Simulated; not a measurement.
## Two runs on CaSe

System: CaSe (F-43m, 2 atoms in the cell).
Method of run 1: DFT PBEsol, scalar-relativistic, plane waves, PAW, no spin polarisation.

The structure derives from a Materials Project entry. Text and figures count atoms from 1; the logs count them from 0 in places.

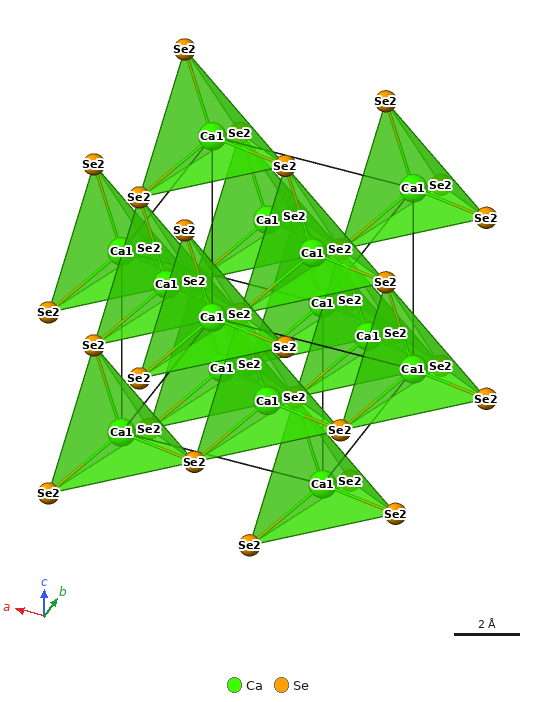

Fig. 1: The structure (polyhedral view of the cell 4 times as large as that of the calculation, set on its symmetry axes, seen at an oblique angle; polyhedra are completed across the faces of the cell; atoms are numbered from 1 in the order of the input).

Input, run 1:
```yaml
crystal:
  lattice:
    - [0.0, 3.408372, 3.408372]
    - [3.408372, 0.0, 3.408372]
    - [3.408372, 3.408372, 0.0]
  atoms:
    - { symbol: Ca, position: [0.0, 0.0, 0.0] }
    - { symbol: Se, position: [0.75, 0.75, 0.75] }
basis:
  ecutwfc: 420
kpoints:
  mp_grid: { grid: [6, 6, 6] }
hamiltonian:
  xc: pbesol
scf:
  occupations: { method: gaussian, width: 0.02 }
output:
  forces: true
  stress: true
  eigenvalues: true
  populations: true
```

Hardware: 1 thread of an Arm (aarch64) CPU, shared host.

Output, shortened to warnings, some set-up lines, iterations and results (run 1):
```
Basis set: ecut = 420 eV, 1471 PW (Γ), exchange–correlation on 72×72×72 points (8 copies of the dense FFT grid, shifted against one another)
Symmetry: 24 space group operations
k-points: 16 of 216 (time reversal used)
Initial density: superposition of atomic densities (neutral atoms: chi_scale 0, normalization atom), corrected by the library's trained network
[...]
SCF iter   1: F=—  HF=-7221.255778 eV  |F-HF|=—  |Δ(HF+E_count)|=         —  Δρ=2.15e-3  dr2=6.38e-3  ethr=1.77e-3  ⟨swp⟩=7.4  Hψ=1704  notcnv=0
SCF iter   2: F=—  HF=-7221.254502 eV  |F-HF|=—  |Δ(HF+E_count)|=   1.28e-3  Δρ=7.52e-4  dr2=3.83e-4  ethr=2.45e-5  ⟨swp⟩=2.9  Hψ=647  notcnv=0
SCF iter   3: F=—  HF=-7221.254697 eV  |F-HF|=—  |Δ(HF+E_count)|=   1.95e-4  Δρ=2.78e-4  dr2=7.69e-5  ethr=1.47e-6  ⟨swp⟩=2.1  Hψ=380  notcnv=0
SCF iter   4: F=—  HF=-7221.254746 eV  |F-HF|=—  |Δ(HF+E_count)|=   4.96e-5  Δρ=1.09e-4  dr2=1.14e-5  ethr=2.96e-7  ⟨swp⟩=2.0  Hψ=336  notcnv=0
SCF iter   5: F=—  HF=-7221.254747 eV  |F-HF|=—  |Δ(HF+E_count)|=   7.07e-8  Δρ=1.35e-5  dr2=1.29e-7  ethr=4.39e-8  ⟨swp⟩=2.5  Hψ=399  notcnv=0
SCF iter   6: F=-7221.254747 eV  HF=-7221.254747 eV  |F-HF|=2.55e-8  |Δ(HF+E_count)|=   2.88e-7  Δρ=4.56e-6  dr2=9.49e-9  ethr=3.85e-10  ⟨swp⟩=5.2  Hψ=1191  notcnv=0
SCF 1 converged in 6 iterations: F = -7221.254747 eV  dr2 = 9.49e-9
SCF converged after 6 iterations
Free energy (F): -7221.254747 eV
Harris-Foulkes:  -7221.254747 eV  (|F-HF|=2.55e-8)
Internal energy: -7221.254747 eV  (E = F + TS)
E sigma→0 (E₀):  -7221.254747 eV
Fermi energy:    3.565562 eV
--- Per-component energies (eV) ---
  E_band       = -615.495149
  E_kinetic    = 394.458141
  E_local      = -3933.213515  (includes V_loc(G=0)·N_el)
  E_nonlocal   = -528.961343
  E_hartree    = 1783.018871
  E_xc         = -238.463353
  E_vxc        = -267.455207  (∫ρ·V_xc dr)
  E_paw        = -2704.243687  (= ΣΔE_a)
  E_vpaw       = 153.638620  (= ΣTr[D̂ρ^β])
  E_aug_tail   = -0.000600  (compensation charges beyond the density's cutoff)
  E_ewald      = -1994.976506
  E_core_change = 1.127245  (= ΣΔE_core)
  E_smearing   = -0.000000  (= −TS)
  E_closure    = 0.000000  (closes the sum)
  Σ components = -7221.254747   (vs F -7221.254747, Δ=0.00e0)
--- Forces (eV/Å), atoms counted from 1 ---
  atom   1  Ca    -0.00000000     0.00000000    -0.00000000
  atom   2  Se     0.00000000    -0.00000000    -0.00000000
  max |Σ_I F_I| component: 1.12e-16 eV/Å
--- Stress (GPa, compression-positive) ---
       -3.719232       0.000000      -0.000000
       -0.000000      -3.719232       0.000000
       -0.000000       0.000000      -3.719232
  P = ⅓ Tr σ = -3.7192 GPa (-37.192 kbar)
--- Löwdin populations: 2 sites ---
  site symbol       q [e]
     0     Ca      8.4575
     1     Se     17.2972
  spilling = 0.009434 (of n_electrons = 26.000000)
```

The input of run 2 differs as follows (lines with − go, lines with + come):
```diff
-    - [0.0, 3.408372, 3.408372]
-    - [3.408372, 0.0, 3.408372]
-    - [3.408372, 3.408372, 0.0]
+    - [0.0, 3.169089, 3.169089]
+    - [3.169089, 0.0, 3.169089]
+    - [3.169089, 3.169089, 0.0]
-  xc: pbesol
+  xc: pbe
-  populations: true
```

Predict how the results change.

The total energies belong to different methods, so their difference says nothing on which is more stable or more accurate. The gap on the mesh goes from 2.72 to 3.52 eV. The pressure goes from −3.72 to 4.77 GPa. The volume per atom goes from 39.60 to 31.83 Å³. The functional changes from PBEsol to PBE. The number of SCF iterations is the same. The plane waves at Γ go from 1471 to 1243.

Output, shortened to warnings, some set-up lines, iterations and results (run 2):
```
Basis set: ecut = 420 eV, 1243 PW (Γ), exchange–correlation on 60×60×60 points (8 copies of the dense FFT grid, shifted against one another)
Symmetry: 24 space group operations
k-points: 16 of 216 (time reversal used)
Initial density: superposition of atomic densities (neutral atoms: chi_scale 0, normalization atom), corrected by the library's trained network
[...]
SCF iter   1: F=—  HF=-7289.379528 eV  |F-HF|=—  |Δ(HF+E_count)|=         —  Δρ=9.01e-4  dr2=7.90e-4  ethr=1.77e-3  ⟨swp⟩=7.4  Hψ=1713  notcnv=0
SCF iter   2: F=—  HF=-7289.379734 eV  |F-HF|=—  |Δ(HF+E_count)|=   2.06e-4  Δρ=3.54e-4  dr2=1.09e-4  ethr=3.04e-6  ⟨swp⟩=2.0  Hψ=672  notcnv=0
SCF iter   3: F=—  HF=-7289.379789 eV  |F-HF|=—  |Δ(HF+E_count)|=   5.46e-5  Δρ=1.94e-4  dr2=1.98e-5  ethr=4.18e-7  ⟨swp⟩=2.0  Hψ=478  notcnv=0
SCF iter   4: F=—  HF=-7289.379827 eV  |F-HF|=—  |Δ(HF+E_count)|=   3.83e-5  Δρ=6.29e-5  dr2=2.09e-6  ethr=7.61e-8  ⟨swp⟩=2.0  Hψ=320  notcnv=0
SCF iter   5: F=-7289.379832 eV  HF=-7289.379832 eV  |F-HF|=3.94e-8  |Δ(HF+E_count)|=   4.57e-6  Δρ=6.05e-6  dr2=1.54e-8  ethr=8.03e-9  ⟨swp⟩=2.0  Hψ=336  notcnv=0
SCF iter   6: F=-7289.379832 eV  HF=-7289.379832 eV  |F-HF|=1.11e-9  |Δ(HF+E_count)|=   5.23e-8  Δρ=1.06e-6  dr2=5.07e-10  ethr=5.90e-11  ⟨swp⟩=2.0  Hψ=1022  notcnv=0
SCF 1 converged in 6 iterations: F = -7289.379832 eV  dr2 = 5.07e-10
SCF converged after 6 iterations
Free energy (F): -7289.379832 eV
Harris-Foulkes:  -7289.379832 eV  (|F-HF|=1.11e-9)
Internal energy: -7289.379832 eV  (E = F + TS)
E sigma→0 (E₀):  -7289.379832 eV
Fermi energy:    5.664061 eV
--- Per-component energies (eV) ---
  E_band       = -564.352828
  E_kinetic    = 400.593643
  E_local      = -3681.746902  (includes V_loc(G=0)·N_el)
  E_nonlocal   = -533.234521
  E_hartree    = 1683.004068
  E_xc         = -243.616237
  E_vxc        = -272.175538  (∫ρ·V_xc dr)
  E_paw        = -2768.771490  (= ΣΔE_a)
  E_vpaw       = 156.201926  (= ΣTr[D̂ρ^β])
  E_aug_tail   = -0.000597  (compensation charges beyond the density's cutoff)
  E_ewald      = -2145.607796
  E_smearing   = -0.000000  (= −TS)
  E_closure    = -0.000000  (closes the sum)
  Σ components = -7289.379832   (vs F -7289.379832, Δ=0.00e0)
--- Forces (eV/Å), atoms counted from 1 ---
  atom   1  Ca    -0.00000000     0.00000000     0.00000000
  atom   2  Se     0.00000000    -0.00000000     0.00000000
  max |Σ_I F_I| component: 2.23e-16 eV/Å
--- Stress (GPa, compression-positive) ---
        4.766360       0.000000      -0.000000
        0.000000       4.766360       0.000000
       -0.000000       0.000000       4.766360
  P = ⅓ Tr σ = 4.7664 GPa (47.664 kbar)
```

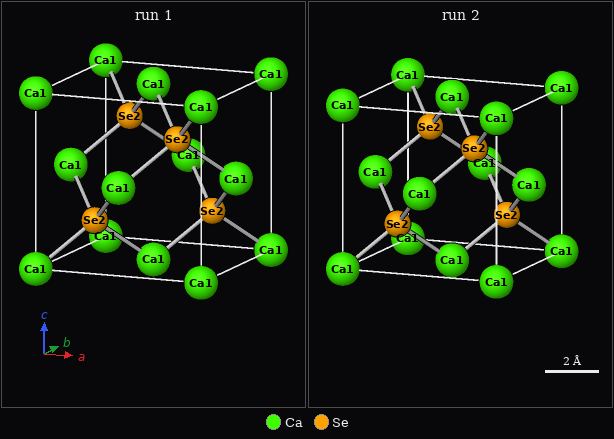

Fig. 2: The two input geometries at one scale (ball-and-stick view of the cell 4 times as large as that of the calculation, set on its symmetry axes, seen slightly off an axis). No atom moves by more than 0.005 Å relative to the cell. The volume changes by −19.6 %, with a = b = c 6.817 → 6.338 Å (−7.0 %). Among the contacts that change: Ca1–Se2 2.952 → 2.745 Å.

The two runs side by side:

```csv
quantity,run 1,run 2
outcome,converged,converged
free energy per atom (eV),−3610.6274,−3644.6899
gap on the mesh (eV),2.72,3.52
pressure (GPa),−3.72,4.77
volume per atom (Å³),39.60,31.83
largest force (eV/Å),0.000,0.000
SCF iterations,6,6
irreducible k-points,16,16
plane waves at Γ,1471,1243
wall time (shared host),2.6 s,1.6 s
```
